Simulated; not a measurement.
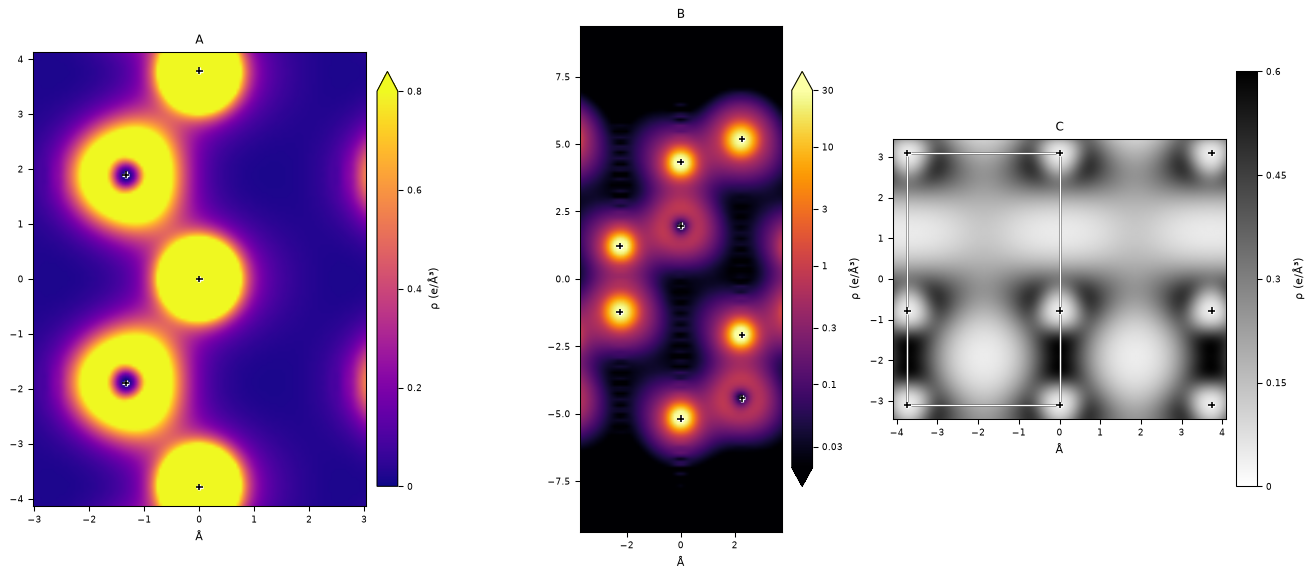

The valence electron density of 3 systems, each on a plane through atoms (crosses mark nuclei in the plane).

The calculation used DFT PBEsol, scalar-relativistic, plane waves, PAW.

System 1: ZnS, the (101) plane of the conventional cell. Space group F-43m.

```cif
data_structure
_symmetry_space_group_name_H-M 'P 1'
_symmetry_Int_Tables_number 1
_cell_length_a 5.3565
_cell_length_b 5.3565
_cell_length_c 5.3565
_cell_angle_alpha 90.000
_cell_angle_beta 90.000
_cell_angle_gamma 90.000
_cell_volume 153.69
loop_
_atom_site_label
_atom_site_type_symbol
_atom_site_fract_x
_atom_site_fract_y
_atom_site_fract_z
_atom_site_occupancy
Zn1 Zn 0.50000 0.50000 0.00000 1
Zn2 Zn 0.00000 0.50000 0.50000 1
Zn3 Zn 0.00000 0.00000 0.00000 1
Zn4 Zn 0.50000 0.00000 0.50000 1
S1 S 0.75000 0.75000 0.25000 1
S2 S 0.25000 0.75000 0.75000 1
S3 S 0.25000 0.25000 0.25000 1
S4 S 0.75000 0.25000 0.75000 1
```

System 2: Si, the (010) plane of the conventional cell. Space group P6₃/mmc; a structure from a database of computed crystals, not necessarily the ambient phase; computed pressure about 7 GPa in this cell.

System 3: Ga2AsP (slab), the (110) plane of the calculation cell, a cut from vacuum to vacuum. Not relaxed (largest force component 0.7 eV/Å).

```yaml
crystal:
  lattice:
    - [3.92216, 0.00000, 0.00000]
    - [-1.96108, 3.39669, 0.00000]
    - [0.00000, 0.00000, 25.36973]
  atoms:
    - { symbol: Ga, position: [0.66667, 0.33333, 0.29563] }
    - { symbol: P, position: [0.00000, 0.00000, 0.32523] }
    - { symbol: Ga, position: [0.00000, 0.00000, 0.41809] }
    - { symbol: As, position: [0.33333, 0.66667, 0.45176] }
    - { symbol: Ga, position: [0.33333, 0.66667, 0.54824] }
    - { symbol: P, position: [0.66667, 0.33333, 0.57784] }
    - { symbol: Ga, position: [0.66667, 0.33333, 0.67070] }
    - { symbol: As, position: [0.00000, 0.00000, 0.70437] }
```

Q: Match each panel to its system.

A: Panel A is system 1, ZnS: the plane holds Zn and S. Zn–S (2.32 Å): ρ at the midpoint is about 0.53 e/Å³. Panel B is system 3, Ga2AsP: the plane holds Ga, P and As. Ga–P (2.36 Å): ρ at the midpoint is about 0.53 e/Å³. Panel C is system 2, Si: the plane holds Si. Si–Si (2.31 Å): ρ is about 0.59 e/Å³ halfway.

Wall-clock times: PBEsol cell relaxation (2 runs, 2 to 4 atoms), 8.5 to 32 s each on 1 to 2 threads of Arm Neoverse V1; PBEsol single point (8 atoms), 30 s on one thread of Arm Neoverse V2. Launch command of the longest: `dft run input.yaml --threads 1 --pin off --max-ram 3072MiB --backend cpu --events-out ev --progress --plain --runs-dir out`. This isn't a like-for-like benchmark. The hosts were shared, so the times are rough. The program was a development build.
